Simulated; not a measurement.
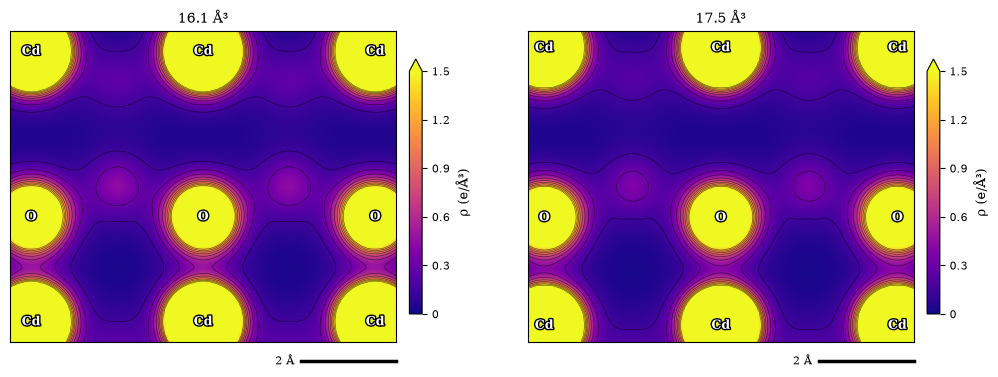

CdO. The valence electron density of cells scaled evenly to different volumes (given per atom above each panel), on the (010) plane of each (indices in the axes of the cell below), at one length scale and on one colour scale.

A structure from a database of computed crystals, not necessarily the ambient phase.

Theory: Kohn-Sham DFT of a periodic cell, PBEsol, built-in PAW.

Core electrons are frozen (PAW), and the valence fields are smoothed inside the atomic spheres.

The largest cell:

```cif
data_structure
_symmetry_space_group_name_H-M 'P 1'
_symmetry_Int_Tables_number 1
_cell_length_a 3.7154
_cell_length_b 3.7154
_cell_length_c 5.8408
_cell_angle_alpha 90.000
_cell_angle_beta 90.000
_cell_angle_gamma 120.000
_cell_volume 69.82
loop_
_atom_site_label
_atom_site_type_symbol
_atom_site_fract_x
_atom_site_fract_y
_atom_site_fract_z
_atom_site_occupancy
Cd1 Cd 0.33333 0.66667 0.99866 1
Cd2 Cd 0.66667 0.33333 0.49866 1
O1 O 0.33333 0.66667 0.38624 1
O2 O 0.66667 0.33333 0.88624 1
```

| volume (Å³/atom) | Cd–O contact in the plane (Å) | ρ at its midpoint (e/Å³) | pressure (GPa) | 
| --- | --- | --- | --- |
| 16.14 | 2.205 | 0.496 | −0.3 | 
| 16.47 | 2.220 | ? | ? | 
| 17.46 | 2.264 | 0.432 | −7.1 | 

Estimate the missing row, and compare with the calculation.

Over the known rows ln ρ falls by 2.34 per Å of Cd–O distance (the line through the two), which gives 0.479 e/Å³ at 2.220 Å; the calculation gives 0.480 e/Å³. For the pressure, a straight line in volume between the neighbouring rows gives −2.0 GPa; the calculation gives −2.3, lower because pressure rises ever faster on compression.

Timing: 3 timed runs behind this (PBEsol single point; inputs of 4 atoms) took 3.2 to 3.4 s of wall time each, on 2 threads of Arm Neoverse V2. Launch command: `dft run input.yaml --threads 2 --pin off --max-ram 5632MiB --backend cpu --events-out ev --progress --plain --runs-dir out`. The hosts were shared with other jobs. The program was a development build.
